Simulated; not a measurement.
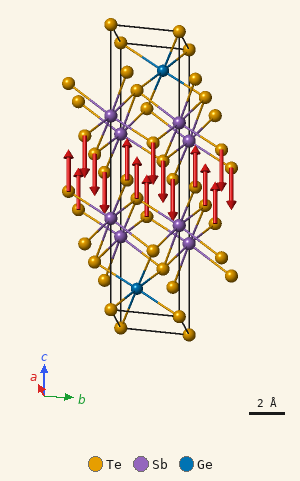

This is a relaxation of crystalline Ge2Sb2Te5 (set up in P-3m1). The starting structure is drawn; red arrows show the displacements (the part carried along by the change of the cell is left out), 10 times their true length.

A ball-and-stick model of the cell of the calculation, seen from a free direction.

The run lets cell and atoms move.

The calculation used an electronic-structure code, Kohn-Sham DFT of a periodic cell, PBE, built-in PAW.

Input file:
```yaml
crystal:
  lattice:
    - [4.2940644248, 0.0, 0.0]
    - [-2.1470322124, 3.7187688774, 0.0]
    - [0.0, 0.0, 17.101346]
  atoms:
    - { symbol: Te, position: [0.6666666667, 0.3333333333, 0.419892] }
    - { symbol: Te, position: [0.3333333333, 0.6666666667, 0.580108] }
    - { symbol: Te, position: [0.3333333333, 0.6666666667, 0.201542] }
    - { symbol: Te, position: [0.6666666667, 0.3333333333, 0.798458] }
    - { symbol: Te, position: [0.0, 0.0, 0.0] }
    - { symbol: Sb, position: [0.0, 0.0, 0.320068] }
    - { symbol: Sb, position: [0.0, 0.0, 0.679932] }
    - { symbol: Ge, position: [0.6666666667, 0.3333333333, 0.102895] }
    - { symbol: Ge, position: [0.3333333333, 0.6666666667, 0.897105] }
hamiltonian:
  xc: pbe
  pseudopotentials: { kind: paw }
kpoints:
  mp_grid: { grid: [5, 5, 2] }
scf:
  occupations: { method: fermi_dirac, width: 0.05 }
output:
  forces: true
  stress: true
  eigenvalues: true
  write_density: true
  write_potential: true
  elf: true
  volumetric_format: npy
relax:
  f_tol: 0.01
  max_steps: 40
  cell: { stress_tol: 0.05, p_target: 30.0 }
```

Launched with:
```bash
dft run input.yaml --threads 4 --pin off --max-ram 11264MiB --backend cpu --events-out ev --progress --plain --runs-dir out
```

Question: Describe the change and its energy.

Answer: The energy rises by 5.749 eV per cell of the calculation in 8 accepted moves (10 points after the start). With the target pressure of 30 GPa, the enthalpy E + pV changes by −9.200 eV per cell of the calculation. The largest force component goes from 0.12 to 0.0031 eV/Å. The pressure goes from 0.30 to 29.99 GPa. The line search rejected the trial step at point 8 of the run, counted from 0. At 1 point the geometry stayed and the basis and grid were re-selected for the new cell (energy shift of 11.1 meV per cell of the calculation at most each time). The largest moves relative to the cell, 0.25 Å, are those of Te atoms. By element the largest moves are Te 0.25 Å, Sb 0.03 Å, Ge 0.03 Å. Cell: a = b 4.294 → 3.653 Å (−14.9 %), c 17.101 → 16.721 Å (−2.2 %). Volume −29.2 %. Some distances before and after: Te–Te 3.695 → 3.028 Å, Ge–Te 3.040 → 2.703 Å, Ge–Te 2.999 → 2.674 Å, Sb–Te 3.202 → 2.940 Å. New near contacts form, among them: Te–Te (3.70 → 3.03 Å). Among the angles between lasting bonds that change: Te–Sb–Te 91.0° → 80.3°, Sb–Te–Sb 91.0° → 80.3°, Te–Sb–Te 92.3° → 101.4°. The space group stays P-3m1 (No. 164). Cost: 54 s on 4 threads of Arm Neoverse V1 (shared host), peak memory 0.94 GiB.
